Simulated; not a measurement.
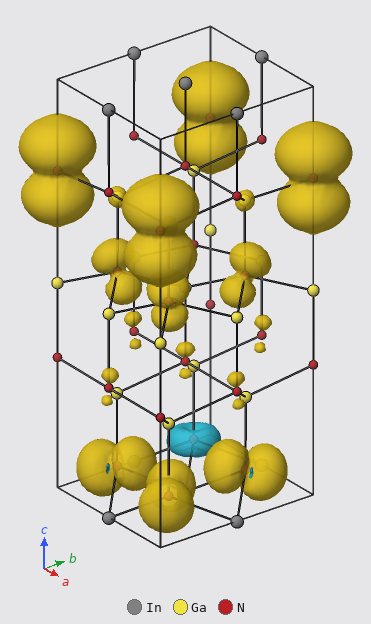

Figure 1: In$_{3}$Ga$_{12}$N$_{16}$ (cell with a defect). Isosurfaces of the spin density at +0.015 (yellow) and −0.015 e/Å³ (cyan), seen slightly off an axis. Sticks mark near contacts.

Spin-polarised.

Method: DFT PBE, scalar-relativistic, plane waves, PAW.

The density is the valence pseudo-density of a PAW calculation; it isn't the true density close to the nuclei.

Which atoms carry the moments, and with what signs?

Answer. The spin density sits on N: +0.5 μB in one cell of 31 atoms, with smaller moments on other sites: N (up to +0.11 μB): with much of the spin spread outside that site. The cell of the calculation (31 atoms) carries 1.2 μB of net spin moment.

The PBE relaxation behind this (31 atoms in its input) took 1.8 min (wall time) on 4 threads of Intel Xeon 6975P-C (Granite Rapids), with a peak memory of 1.8 GiB. The host was shared with other jobs. The program was a development build.
